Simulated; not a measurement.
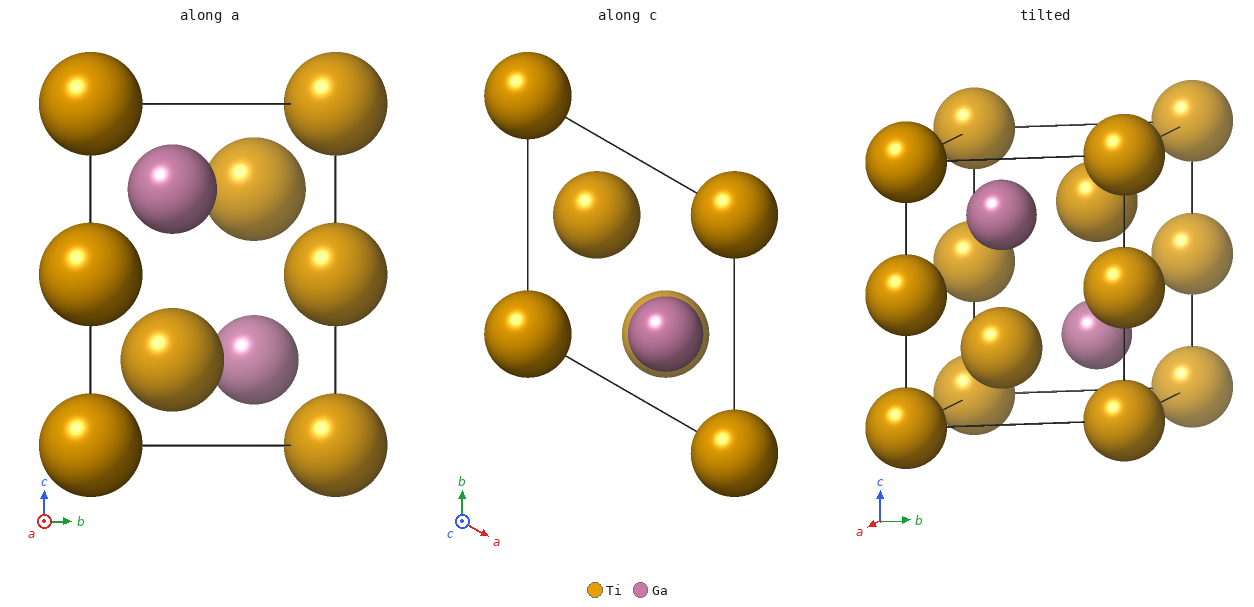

The figure gives a spheres-only picture of the atoms, viewed along the a axis, along the c axis and slightly off an axis. Thin lines show the conventional unit cell, with boundary atoms drawn in all their periodic places.

Count the atoms and give the formula.

Ti₂Ga. The cell holds 4 Ti, 2 Ga, counting shared atoms by their share.

What lattice type does the structure have?

Primitive hexagonal.

Name the space group.

P6_3/mmc (No. 194), with Ti on 2d, Ti on 2a and Ga on 2c.

What structure family is shown?

Ni₂In type.

Starting structure: a structure as deposited in the Crystallography Open Database. The structure drawn was relaxed with DFT PBE, scalar-relativistic, plane waves, PAW.

The PBE cell relaxation behind this (6 atoms in its input) took 2.2 min (wall time) on one thread of Arm Neoverse V2, with a peak memory of 0.59 GiB. The host was shared with other jobs. The program was a development build.
